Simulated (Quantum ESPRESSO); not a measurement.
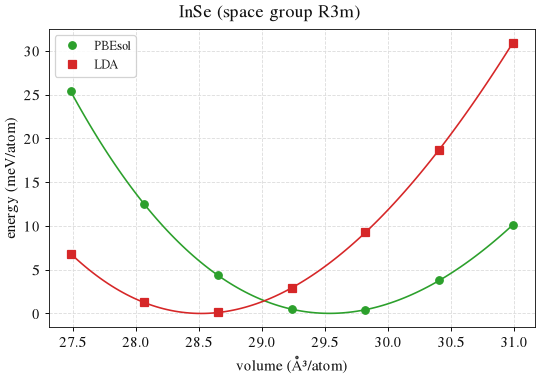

The figure shows the energy against volume, with one curve for each functional, for InSe (space group R3m).

Method: plane-wave DFT, no spin polarisation; energies at scaled volumes of the given cell, shape and fractions fixed, counted from the fit's minimum, third-order Birch-Murnaghan fit (Quantum ESPRESSO 7.5). All runs: no spin polarisation.

k mesh 4×4×4; occupations Fermi–Dirac; smearing width 0.05 eV; wave cutoff 1170 eV; density cutoff 4680 eV.

Settings that differ: PBEsol: potentials PseudoDojo-0.4.1-SR-PBEsol-standard; LDA: potentials PseudoDojo-0.4.1-SR-LDA-standard.

The numbers behind the figure:

PBEsol:
| volume (Å³/atom) | energy (meV/atom) |
| --- | --- |
| 27.48 | 25.38 |
| 28.07 | 12.47 |
| 28.65 | 4.34 |
| 29.24 | 0.48 |
| 29.82 | 0.42 |
| 30.41 | 3.76 |
| 30.99 | 10.12 |

LDA:
| volume (Å³/atom) | energy (meV/atom) |
| --- | --- |
| 27.48 | 6.84 |
| 28.07 | 1.25 |
| 28.65 | 0.11 |
| 29.24 | 2.92 |
| 29.82 | 9.25 |
| 30.41 | 18.69 |
| 30.99 | 30.90 |

Caveats: coarse k mesh; the atomic fractions, and in a volume scan the shape, are frozen while scaling, which makes layered, chain and framework solids too stiff.

Time and hardware: 16 timed runs behind this (inputs of 4 atoms) needed 2.9 to 27 min of wall time each (median 3.7 min), on one thread of Intel Xeon 6975P-C (Granite Rapids) or Intel Xeon Platinum 8488C (Sapphire Rapids). Of these: PBEsol single point (7 runs), 2.9 to 4 min each; LDA equation of state, 27 min. Each time covers all that its run computed. The hosts were shared, so the times are rough.
